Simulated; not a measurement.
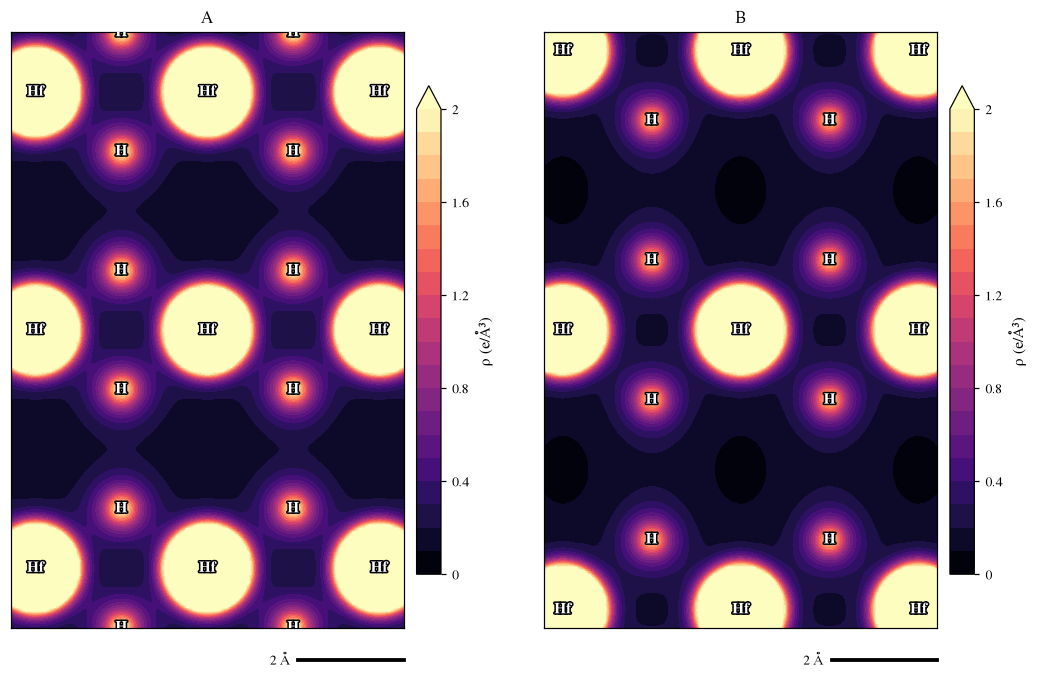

HfH$_{2}$. The valence electron density of two cells that differ in size and shape, on the (110) plane of each (indices in the axes of the calculation cell), at one length scale and on one colour scale; one has 8.0 and the other 9.8 Å³ an atom.

Space group I4/mmm.

All numbers below come from an electronic-structure code, DFT PBEsol, scalar-relativistic, plane waves, PAW.

Question: Which panel shows the smaller cell, and what does the compression change?

Answer: Panel A is the smaller cell, by 18 % in volume. From the larger cell to the smaller, the shortest Hf–H contact goes from 2.15 to 1.99 Å, and the density at its midpoint from 0.46 to 0.76 e/Å³, the ELF there from 0.15 to 0.20; the pressure goes from −18 to 11 GPa.

Of two timed runs behind this (PBEsol single point; inputs of 3 atoms), the shorter took 25 s of wall time and the longer 28 s, on one thread of Arm Neoverse V1. The hosts were shared, so the times are rough. The program was a development build.
